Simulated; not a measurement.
Given this structure:

```
CELL_PARAMETERS angstrom
4.20173 0.00000 0.00000
-2.10087 3.63881 0.00000
0.00000 0.00000 17.35608
ATOMIC_POSITIONS crystal
Ge 0.00000 0.00000 0.33324
Ge 0.00000 0.00000 0.66676
Sb 0.66667 0.33333 0.11501
Sb 0.33333 0.66667 0.88499
Te 0.00000 0.00000 0.00000
Te 0.66667 0.33333 0.78421
Te 0.33333 0.66667 0.21579
Te 0.66667 0.33333 0.41462
Te 0.33333 0.66667 0.58538
```

### What crystal do these data define?

The compound is Ge₂Sb₂Te₅. Symmetry: P-3m1 (No. 164), primitive hexagonal lattice. One cell contains 2 Ge, 2 Sb, 5 Te, 9 atoms in all. Around each Ge lie six Te in a distorted octahedral arrangement at 2.81 to 3.17 Å. Sb bonds to six Te in an octahedral arrangement at 2.99 to 3.14 Å. Te takes three kinds of site: 1a with six Sb in a distorted octahedral arrangement at 3.14 Å; 2d with three Ge and three Sb in a distorted octahedral arrangement (3.17 Å to Ge, 2.99 Å to Sb); 2d with three Ge in a trigonal pyramidal arrangement at 2.81 Å. The contacts within bonding distance build Ge2Sb2Te5 layers parallel to (001).

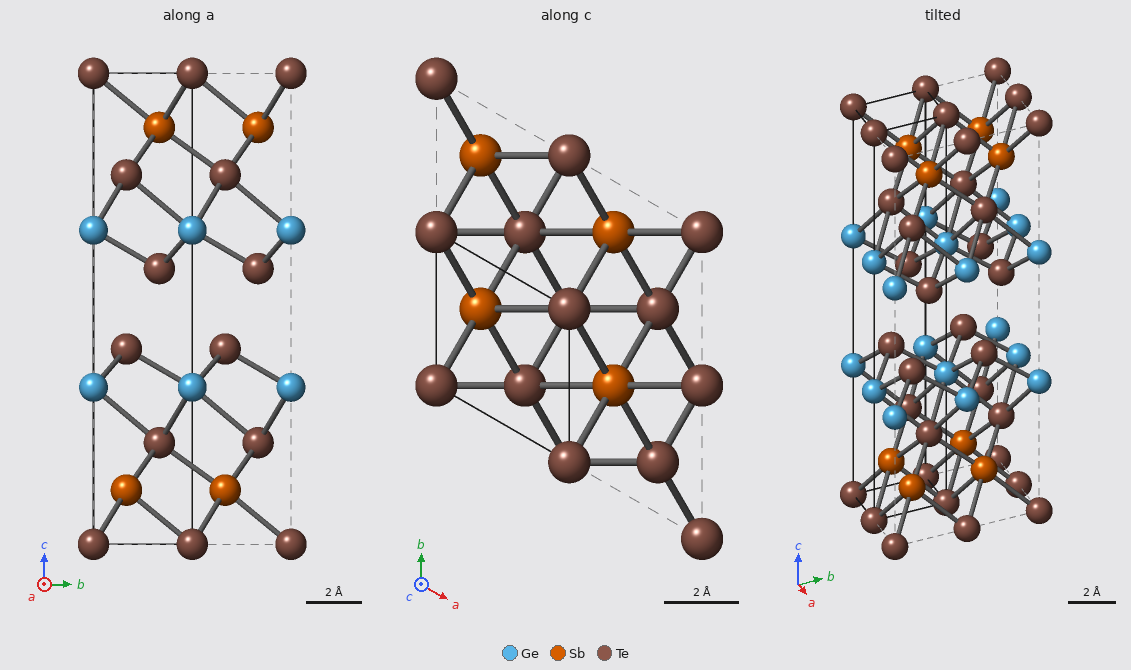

Drawn in the ball-and-stick manner and seen along the a axis, along the c axis and slightly off an axis. The picture spans 2×2×1 cells, one conventional unit cell being drawn with solid lines.

The initial geometry was a structure listed in the Materials Project. The crystal was then opened or pressed together across a cut. An electronic-structure calculation with the program was run on it.

Timing: the PBEsol single point behind this (9 atoms in its input) took 24 s on 2 threads of Intel Xeon Platinum 8375C (Ice Lake), with a peak memory of 1.1 GiB. Command: `dft run input.yaml --threads 2 --pin off --max-ram 5120MiB --backend cpu --events-out ev --progress --plain --runs-dir out`. The host was shared with other jobs. The program was a development build.
